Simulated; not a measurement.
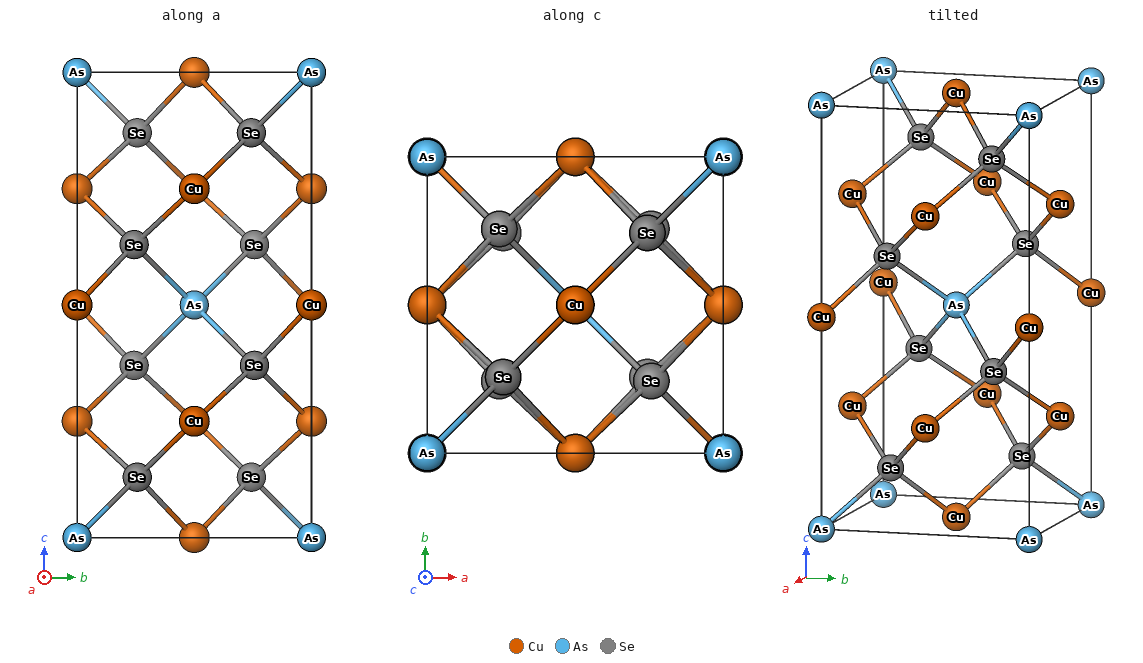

This ball-and-stick model is shown along the a axis, along the c axis and slightly off an axis. Atoms at the boundary of the conventional unit cell (the box) are drawn once for each face, edge or corner they touch.

Edges and angles: a = 5.63 Å, b = 5.63 Å, c = 11.18 Å, α = 90.00°, β = 90.00°, γ = 90.00°.

Question: Determine the stoichiometry.

Answer: Cu₃AsSe₄. The cell holds 6 Cu, 2 As, 8 Se, counting shared atoms by their share.

Question: What space-group symmetry does the structure have?

Answer: I-42m (No. 121), with Cu on 4d, Cu on 2b, As on 2a and Se on 8i.

Question: What does the coordination shell of Se look like?

Answer: Three Cu and one As in a tetrahedral arrangement (about 2.4 Å to Cu, 2.5 Å to As).

Question: Describe the bonded network.

Answer: The bonds build a three-dimensional framework.

Starting structure: a structure listed in the Materials Project. Relaxation method: DFT PBE, scalar-relativistic, plane waves, PAW.

The PBE cell relaxation behind this (8 atoms in its input) took 8.3 min on 2 threads of Arm Neoverse V2, with a peak memory of 1.3 GiB. The host was shared with other jobs. The program was a development build.
